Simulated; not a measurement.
A series of calculations on ZrS₂

### Relaxation

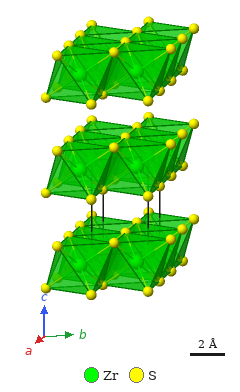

This is the input geometry for a relaxation of crystalline ZrS2 (set up in P-3m1). Style: polyhedral. Shown: the cell of the calculation, repeated 2 × 1 × 2 with one cell outlined, slightly off an axis.

These are results of DFT PBEsol, scalar-relativistic, plane waves, PAW, not measurements.

The input:
```yaml
crystal:
  lattice:
    - [3.6299990406, 0.0, 0.0]
    - [-1.8149995203, 3.1436713848, 0.0]
    - [0.0, 0.0, 5.85]
  atoms:
    - { symbol: Zr, position: [0.0, 0.0, 0.0] }
    - { symbol: S, position: [0.3333333333, 0.6666666667, 0.2492] }
    - { symbol: S, position: [0.6666666667, 0.3333333333, 0.7508] }
basis:
  ecutwfc: 420
kpoints:
  mp_grid: { grid: [12, 12, 6] }
hamiltonian:
  xc: pbesol
scf:
  occupations: { method: gaussian, width: 0.02 }
output:
  forces: true
  stress: true
  eigenvalues: true
relax:
  adjacent_minimum: "off"
  f_tol: 0.005
  max_steps: 80
  cell: { stress_tol: 0.05 }
```

Launched with:
```bash
dft run input.yaml --threads 2 --pin off --max-ram 5120MiB --backend cpu --events-out ev --progress --plain --runs-dir out
```

What does the optimiser find from here?

The largest moves relative to the cell, 0.012 Å, are those of S2 and S3. S3 goes along +c. Zr stays in place. Cell: a = b 3.630 → 3.627 Å (−0.1 %), c 5.850 → 5.881 Å (+0.5 %). Volume +0.4 %. The space group stays P-3m1 (No. 164). The energy falls by 0.7 meV per cell of the calculation in 3 accepted moves (4 points after the start). Largest force component: 0.074 eV/Å at the start, 0.00022 eV/Å at the end. The pressure goes from −0.39 to 0.01 GPa. The SCF was repeated once at an unchanged geometry on a basis and grid sized afresh for the cell, which shifted the energy by less than 0.05 meV per cell of the calculation at most.

Limits of the set-up: without a dispersion correction the spacing of layers or molecules that only dispersion holds together is unreliable.

### Relaxation

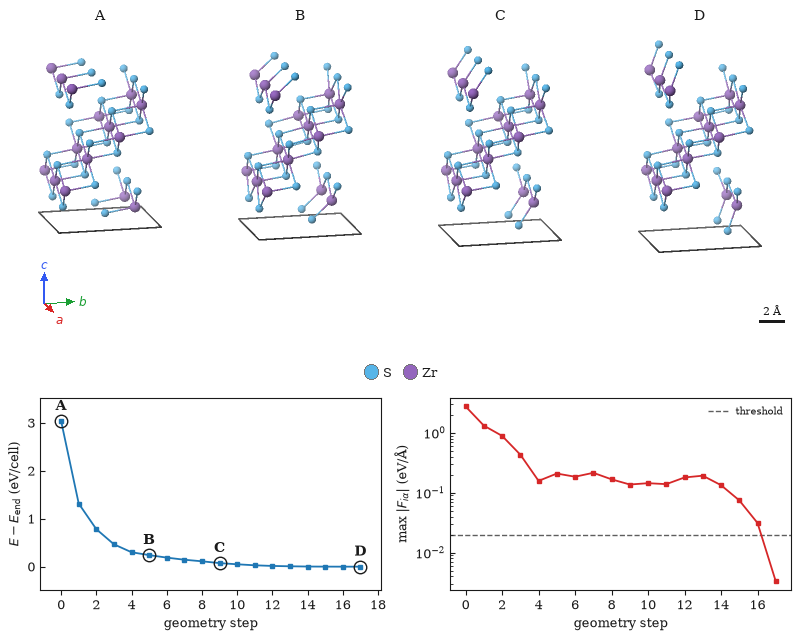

Frames of a relaxation of a slab of composition ZrS2 (cut from the P-3m1 phase), marked on the history of the run. Style: ball-and-stick. Shown: the 2 × 1 repeat of the cell, outlined in the plane, without the vacuum (origin shifted), slightly off an axis.

Case: (1 0 2) slab, atoms relaxed. The slab is the (1 0 2) face of ZrS2.

All numbers below come from an electronic-structure code, DFT PBEsol, scalar-relativistic, plane waves, PAW. Set-up: plane-wave cutoff 420 eV; k-point mesh 7 × 3 × 1; occupations gaussian; smearing width 0.05 eV; no spin polarisation; dipole correction; atoms relaxed in a fixed cell; force threshold 0.02 eV/Å; at most 60 steps.

Describe the path.

The energy falls by 3.038 eV per cell of the calculation in 17 geometry steps. Largest force component: 2.7 eV/Å at the start, 0.0033 eV/Å at the end. The largest moves relative to the layer's centre, 2.50 Å, are those of S atoms. Largest moves by element: S 2.50 Å, Zr 0.21 Å. The cell doesn't change. Near-neighbour distances that change, for instance: S–Zr 2.549 → 2.258 Å, S–Zr 2.549 → 2.684 Å, S–Zr 2.549 → 2.456 Å, S–Zr 2.549 → 2.481 Å. Among the angles between lasting bonds that change: S–Zr–S 180.0° → 114.2°, S–Zr–S 90.7° → 124.4°, S–Zr–S 89.3° → 95.9°. The run took 18 min on 2 threads of Arm Neoverse V1, with other jobs on the host, peak memory 1.4 GiB. Energy changes below include the shifts from bases selected anew. From step 0 to 5: S atoms move most (0.82 Å), energy −2.797 eV per cell of the calculation. From step 5 to 9: S atoms move most (0.78 Å), energy −0.167 eV per cell of the calculation. From step 9 to 17: S atoms move most (0.91 Å), energy −74.4 meV per cell of the calculation.

| step | E − E(0), meV/atom | largest force component, eV/Å |
| --- | --- | --- |
| 0 | 0.00 | 2.7439 |
| 1 | -95.67 | 1.3154 |
| 2 | -125.32 | 0.8871 |
| 3 | -142.87 | 0.4307 |
| 4 | -152.07 | 0.1575 |
| 5 | -155.40 | 0.2087 |
| 6 | -158.30 | 0.1847 |
| 7 | -160.74 | 0.2147 |
| 8 | -162.56 | 0.1671 |
| 9 | -164.66 | 0.1370 |
| 10 | -166.03 | 0.1441 |
| 11 | -167.19 | 0.1389 |
| 12 | -167.95 | 0.1796 |
| 13 | -168.35 | 0.1922 |
| 14 | -168.63 | 0.1336 |
| 15 | -168.74 | 0.0745 |
| 16 | -168.79 | 0.0313 |
| 17 | -168.80 | 0.0033 |

### A change

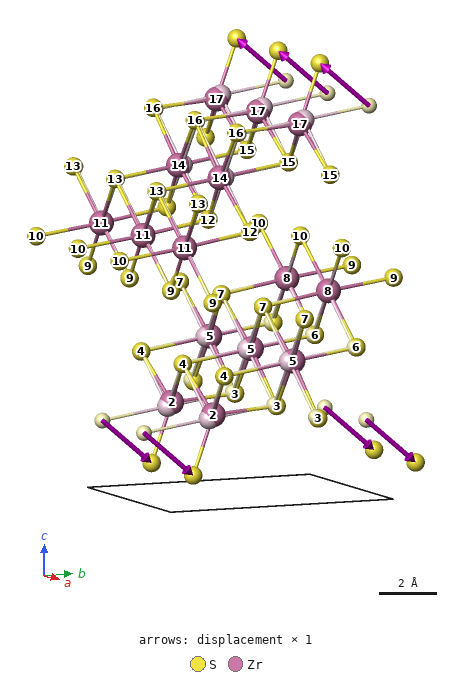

A (1 0 2) slab of ZrS₂ as cut from the relaxed bulk, drawn pale, and a changed version of it, drawn solid. The purple arrows show how the atoms are displaced, at true length. Style: ball-and-stick. Shown: the 2 × 1 repeat of the cell, outlined in the plane, without the vacuum, slightly off an axis.

Level of theory: DFT PBEsol, scalar-relativistic, plane waves, PAW. (plane-wave cutoff 420 eV; occupations gaussian; no spin polarisation) The k-mesh is chosen for each cell (12×12×6, 7×3×1). Smearing widths differ between the runs.

**Describe the change and its computed effect.**

The atoms of the slab are relaxed at the bulk's in-plane cell. The surface energy (mean of the two faces) falls from 2.00 to 1.22 J/m². The top spacing, between the S and Zr planes, goes from 0.37 to 2.12 Å (+473.0 %), the bottom one (S to Zr) from 0.37 to 2.12 Å (+473.0 %). The lattice vectors keep their values. The largest moves relative to the layer's centre, 2.50 Å, are those of S atoms. By element the largest moves are S 2.50 Å, Zr 0.21 Å. Near-neighbour distances before and after: S–Zr 2.549 → 2.258 to 2.685 Å.

Limits of the set-up: without a dispersion correction the spacing of layers or molecules that only dispersion holds together is unreliable.

### Scan

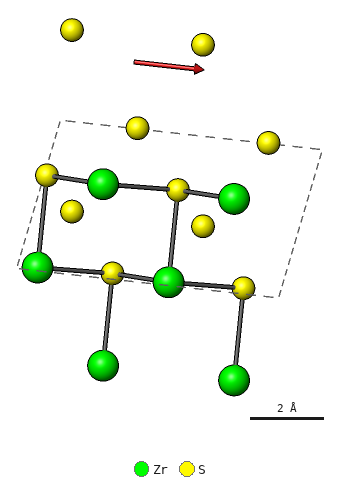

A scan of solid ZrS2 (P-3m1): the crystal above a cut along the (1 0 0) plane of the conventional cell (between a plane of Zr below and one of S above, 1.06 Å apart) is slid rigidly by fractions of an in-plane lattice vector 3.69 Å long (a generalised stacking fault). One cut stands in each cell, which starts 12.8 Å high; nothing is relaxed, and the dashed outline marks the cut, the arrow on top the direction of slip. The picture shows the perfect crystal around the cut (dashed). Style: ball-and-stick. Shown: the layers on both sides of the cut, obliquely from above.

Computed with DFT PBE, scalar-relativistic, plane waves, PAW. (plane-wave cutoff 420 eV; k-point mesh 7 × 4 × 2; occupations gaussian; smearing width 0.05 eV; no spin polarisation). Energies (free energies at the smearing named) are counted from the relaxed crystal.

```xyz
12
Lattice="1.8427 -3.1916 0.0000 0.0000 0.0000 -6.7595 11.0561 6.3833 0.0000" Properties=species:S:1:pos:R:3 pbc="T T T"
Zr    0.0000    0.0000    0.0000
Zr    3.6854    0.0000    0.0000
Zr    5.5281    3.1916    0.0000
Zr    9.2134    3.1916    0.0000
S     1.8427   -1.0639   -5.3112
S     3.6854    2.1278   -5.3112
S     7.3708    2.1278   -5.3112
S     9.2134    5.3194   -5.3112
S     1.8427    1.0639   -1.4482
S     5.5281    1.0639   -1.4482
S     7.3708    4.2555   -1.4482
S    11.0561    4.2555   -1.4482
```

### Predict the energy profile (the slip: 0.00, 0.10, 0.20, 0.30, 0.40, 0.50, 0.60, 0.70, 0.80, 0.90, 1.00).

```
slip (fraction of the lattice vector)  γ (mJ/m²)
                                 0.00          0
                                 0.10        191
                                 0.20        863
                                 0.30       2075
                                 0.40       3409
                                 0.50       4013
                                 0.60       3409
                                 0.70       2075
                                 0.80        863
                                 0.90        191
                                 1.00          0
```

Points that are alike by symmetry were computed once.

The curve starts and ends at zero, since a full lattice vector restores the crystal. Its highest computed point is 4013 mJ/m² at slip 0.50, which the unstable stacking-fault energy of this rigid path equals or slightly exceeds. No local minimum shows among the points, so there is no metastable fault on this line. The path is symmetric about half-way. Relaxation across the fault would lower the values.

Limits of the set-up: without a dispersion correction the spacing of layers or molecules that only dispersion holds together is unreliable.
